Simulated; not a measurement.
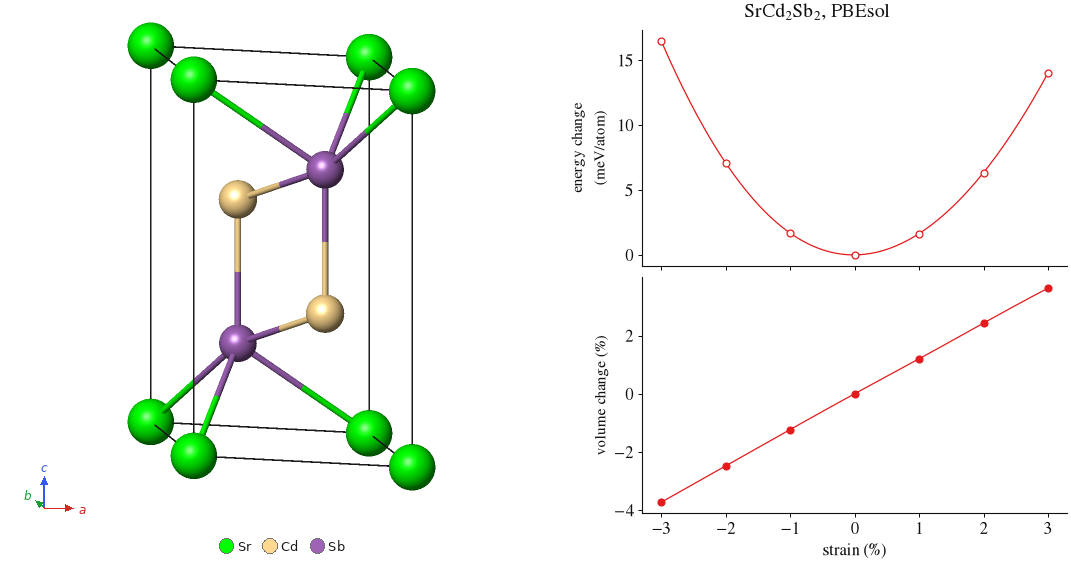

Method: energy, stress and cell of a relaxed crystal along a series of strains, atoms and what the cell freedom names relaxed within the symmetry; plane waves with PAW datasets, Γ-centred k mesh; energies extrapolated to zero smearing. Level: PBEsol, no spin polarisation.

```csv
setting,value
wave cutoff,420 eV
k mesh,12×12×6
occupations,Gaussian
smearing width,0.1 eV
strain kind,biaxial in the ab plane
cell freedom,length and tilt of c free
```

Cell as given: a = 4.701 Å, b = 4.701 Å, c = 7.735 Å, α = 90.00°, β = 90.00°, γ = 120.00°; 5 atoms.

Figure. Energy change and volume change against strain for SrCd₂Sb₂, space group P-3m1 (No. 164). The cell is drawn beside the plot.

The energy rises on both sides of the starting structure, which is therefore the lowest of these points. The energy change is 16.49 meV/atom at strain −3 % and 14.01 meV/atom at 3 %; the lowest computed point is at strain 0 % (0.00 meV/atom), in a single well. The volume change rises from −3.73 % at strain −3 % to 3.63 % at 3 %.

Limits of the calculation: a crossing between the sampled k points may be missed; the gap is small or closes, and spin-orbit coupling could change it.

Wall time of the runs with 5 atoms in the input: PBEsol single point, 43 s on one thread of Arm Neoverse V1; PBEsol cell relaxation (6 runs), 42 to 50 s each on one thread of AMD EPYC 9R45 (Zen 5). Each time covers all that its run computed. The hosts were shared with other jobs. The program was a development build.
